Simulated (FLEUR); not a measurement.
## TiRh: 5 runs along one coordinate

System: TiRh (P4/mmm, 2 atoms in the cell).
Method: Kohn-Sham DFT of a periodic cell, LDA, all-electron, no spin polarisation (FLEUR MaX-R8.1 (later development tree)).

The 5 runs differ only in the geometry, by an even scaling of the cell at fixed fractional positions. The structure derives from an entry of the Crystallography Open Database.

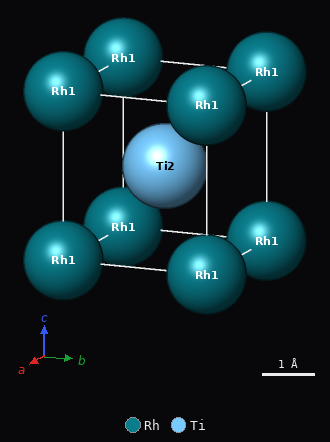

Figure 1. The structure of run 3 (spheres-only view of the cell of the calculation, seen slightly off an axis; atoms are numbered from 1 in the order of the input). An atom can appear more than once, as a periodic image.

### Input of run 3
```
<?xml version="1.0" encoding="UTF-8" standalone="no"?>
<fleurInput fleurInputVersion="0.39">
   <comment>
      TiRh                                                                                                
   </comment>
   <calculationSetup>
      <cutoffs Kmax="4.67" Gmax="14.5" GmaxXC="14.5" numbands="0"/>
      <scfLoop itmax="60" minDistance="0.00001" maxIterBroyd="15" imix="Anderson" alpha="0.05" precondParam="0.0" spinf="2.0" sdNocoIR="T"/>
      <coreElectrons ctail="T" frcor="F" kcrel="0" coretail_lmax="0"/>
      <xcFunctional name="vwn" relativisticCorrections="F"/>
      <magnetism jspins="1"/>
      <soc l_soc="F" theta="0.0" phi="0.0" spav="F"/>
      <expertModes spex="0" secvar="F"/>
      <geometryOptimization l_f="F" forcealpha="1.0" forcemix="BFGS" epsdisp="0.00001" epsforce="0.00001"/>
      <ldaU l_linMix="F" mixParam="0.05" spinf="1.0"/>
   </calculationSetup>
   <cell>
      <bzIntegration valenceElectrons="29.0" mode="hist" fermiSmearingEnergy="0.00183747">
         <kPointListSelection listName="default-1"/>
         <!-- k-points included here -->
         <xi:include xmlns:xi="http://www.w3.org/2001/XInclude" href="kpts.xml"> </xi:include>
      </bzIntegration>
      <!-- symmetry operations included here -->
      <xi:include xmlns:xi="http://www.w3.org/2001/XInclude" href="sym.xml"> </xi:include>
      <bulkLattice scale="1.0000000000">
         <bravaisMatrix>
            <row-1>    5.6465016603047999     0.0000000000000000     0.0000000000000000</row-1>
            <row-2>    0.0000000000000000     5.6465016603047999     0.0000000000000000</row-2>
            <row-3>    0.0000000000000000     0.0000000000000000     6.3305825174099999</row-3>
         </bravaisMatrix>
      </bulkLattice>
   </cell>
   <atomSpecies>
      <species name="Rhodium (Rh)" element="Rh" atomicNumber="45">
         <mtSphere radius="2.47" gridPoints="843" logIncrement="0.015"/>
         <atomicCutoffs lmax="10" lnonsphr="10"/>
         <electronConfig flipSpins="F">
            <coreConfig>(1s1/2) (2s1/2) (2p1/2) (2p3/2) (3s1/2) (3p1/2) (3p3/2) (3d3/2) (3d5/2)</coreConfig>
            <valenceConfig>(4s1/2) (4p1/2) (4p3/2) (5s1/2) (4d3/2) (4d5/2)</valenceConfig>
            <stateOccupation state="(5s1/2)" spinUp="0.500000" spinDown="0.500000"/>
            <stateOccupation state="(4d3/2)" spinUp="1.600000" spinDown="1.600000"/>
            <stateOccupation state="(4d5/2)" spinUp="2.400000" spinDown="2.400000"/>
         </electronConfig>
         <energyParameters s="5" p="5" d="4" f="4"/>
         <lo type="SCLO" l="0" n="4" eDeriv="0"/>
         <lo type="SCLO" l="1" n="4" eDeriv="0"/>
         <lo type="SCLO" l="1" n="4" eDeriv="1"/>
         <lo type="SCLO" l="2" n="4" eDeriv="2"/>
         <lo type="SCLO" l="3" n="4" eDeriv="2"/>
      </species>
      <species name="Titanium (Ti)" element="Ti" atomicNumber="22">
         <mtSphere radius="2.1" gridPoints="717" logIncrement="0.017"/>
         <atomicCutoffs lmax="9" lnonsphr="9"/>
         <electronConfig flipSpins="F">
            <coreConfig>(1s1/2) (2s1/2) (2p1/2) (2p3/2)</coreConfig>
            <valenceConfig>(3s1/2) (3p1/2) (3p3/2) (4s1/2) (3d3/2) (3d5/2)</valenceConfig>
            <stateOccupation state="(3d3/2)" spinUp="0.400000" spinDown="0.400000"/>
            <stateOccupation state="(3d5/2)" spinUp="0.600000" spinDown="0.600000"/>
         </electronConfig>
         <energyParameters s="4" p="4" d="3" f="4"/>
         <lo type="SCLO" l="0" n="3" eDeriv="0"/>
         <lo type="SCLO" l="1" n="3" eDeriv="0"/>
         <lo type="SCLO" l="1" n="3" eDeriv="1"/>
         <lo type="SCLO" l="2" n="3" eDeriv="2"/>
         <lo type="SCLO" l="3" n="4" eDeriv="2"/>
      </species>
   </atomSpecies>
   <atomGroups>
      <atomGroup species="Rhodium (Rh)">
         <relPos label="                   1">.0000000000 .0000000000 .0000000000</relPos>
         <force calculate="T" relaxXYZ="TTT"/>
      </atomGroup>
      <atomGroup species="Titanium (Ti)">
         <relPos label="                   2">1.000/2.000 1.000/2.000 1.000/2.000</relPos>
         <force calculate="T" relaxXYZ="TTT"/>
      </atomGroup>
   </atomGroups>
   <output dos="F" band="F" slice="F">
      <checks vchk="F" cdinf="F"/>
      <bandDOS minEnergy="-.5*Htr" maxEnergy="0.5*Htr" sigma="0.015" storeEVData="T"/>
      <vacuumDOS vacdos="F" integ="F" star="F" nstars="0" locx1="0.0" locy1="0.0" locx2="0.0" locy2="0.0" nstm="0" tworkf="0.0"/>
      <unfoldingBand unfoldBand="F" supercellX="1" supercellY="1" supercellZ="1"/>
      <plotting iplot="0" polar="F">
         <plot TwoD="T" vec1="  1.0  0.0  0.0" vec2="  0.0  1.0  0.0" vec3="  0.0  0.0  1.0" zero="  0.0  0.0  0.0" file="plot"/>
      </plotting>
      <chargeDensitySlicing numkpt="0" minEigenval="0.0" maxEigenval="0.0" nnne="0" pallst="F"/>
      <specialOutput eonly="F"/>
      <moessbauerParams electricFieldGradient="T" isomerShift="T" coreHyperfine="T" valenceHyperfine="T"/>
      <magneticCircularDichroism mcd="F" energyLo="-10.0" energyUp="0.0"/>
   </output>
  <!-- We include the file relax.xml here to enable relaxations (see documentation) -->
  <xi:include xmlns:xi="http://www.w3.org/2001/XInclude" href="relax.xml"> <xi:fallback/> </xi:include>
</fleurInput>
```

Command:
```bash
inpgen -f crystal.txt -profile fastHighL; fleur_MPI
```

Lattice vectors (Å) and fractional positions of run 3:
```
   2.988000    0.000000    0.000000
   0.000000    2.988000    0.000000
   0.000000    0.000000    3.350000
Rh  0.000000  0.000000  0.000000
Ti  0.500000  0.500000  0.500000
```

Run 2 has the same physical settings and fractional positions; its lattice vectors (Å) are:
```
   2.947617    0.000000    0.000000
   0.000000    2.947617    0.000000
   0.000000    0.000000    3.304724
```

### Results, with one run withheld

```tsv
run	volume per atom (Å³)	free energy per atom, from the lowest run given (meV)
1	14.057	0.00
2	14.356	?
3	14.955	35.30
4	15.553	91.98
5	15.852	128.14
```

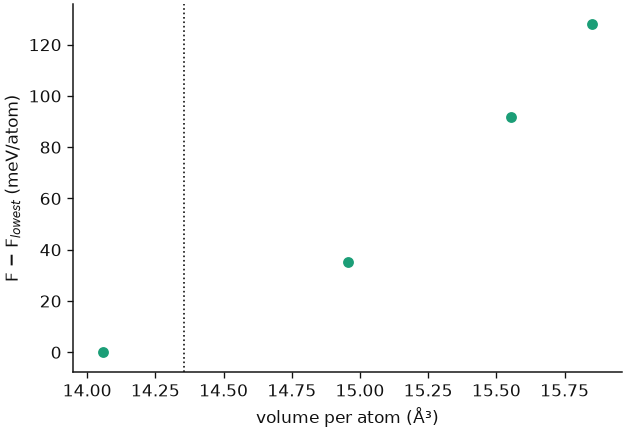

Figure 2. Free energy per atom of the runs given; the dotted line marks run 2.

Fit the runs given and predict run 2.

A quadratic polynomial in V^(−2/3) (the Birch–Murnaghan form), fitted to the 4 runs given, misses them by at most 0.07 meV per atom. With x = V^(−2/3) − 0.16385 Å⁻², it reads F = 45.031 − 11501 x + 7.3426e+05 x² (meV per atom). At run 2 it gives 4.18 meV per atom, and the run itself gives 4.06. The fit has no minimum inside this range.

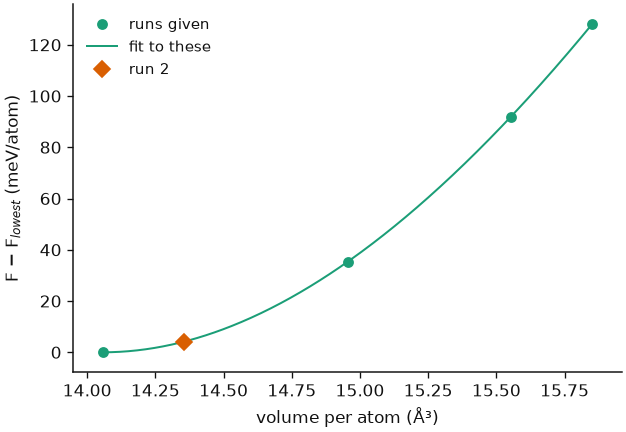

Figure 3. The fit and the withheld run.

### Output (run 2)
```
Welcome to FLEUR        (www.flapw.de)
      MaX-Release 8.1          (www.max-centre.eu)

 ========== k-point set info ==========
 Selected k-point list: default-1
 k-point list type: mesh
 9 x 9 x 8
 Number of k points: 75

 ------------Calculation Setup---------------------------
 Number of MPI-tasks      :            1
 Number of PE/node        :            1
 Number of OMP-threads    :            1
 Most efficient MPI parallelization for:
           1           3           5          15          25          75
 Additional eigenvalue parallelization possible
 Number of basis functions:          418
 Approximate size of matrices (H+S) per k-point:         0.003 GB
 --------------------------------------------------------

 Iteration:     1   Distance:      21.20498828 me/bohr^3

 Iteration:     2   Distance:      15.19137684 me/bohr^3

 Iteration:     3   Distance:       8.61704212 me/bohr^3

 Iteration:     4   Distance:       4.73728849 me/bohr^3

 Iteration:     5   Distance:       3.39752018 me/bohr^3

 Iteration:     6   Distance:       1.21798022 me/bohr^3

 Iteration:     7   Distance:       0.55476423 me/bohr^3

 Iteration:     8   Distance:       0.25719999 me/bohr^3

 Iteration:     9   Distance:       0.09181194 me/bohr^3

 Iteration:    10   Distance:       0.02069096 me/bohr^3

 Iteration:    11   Distance:       0.00802978 me/bohr^3

 Iteration:    12   Distance:       0.00356664 me/bohr^3

 Iteration:    13   Distance:       0.00218832 me/bohr^3

 Iteration:    14   Distance:       0.00016357 me/bohr^3

 Iteration:    15   Distance:       0.00016839 me/bohr^3

 Iteration:    16   Distance:       0.00009612 me/bohr^3

 Iteration:    17   Distance:       0.00003731 me/bohr^3

 Iteration:    18   Distance:       0.00001314 me/bohr^3

 Iteration:    19   Distance:       0.00000111 me/bohr^3

 ********************************************************************
 Run finished successfully
 Stop message:
   all done
 ********************************************************************
```

Cost: 5 timed runs behind this (LDA equation of state; inputs of 2 atoms) needed 88 s to 1.8 min of wall time each (median 98 s), on one thread of Arm Neoverse V2. The hosts were shared with other jobs, which can slow a run.
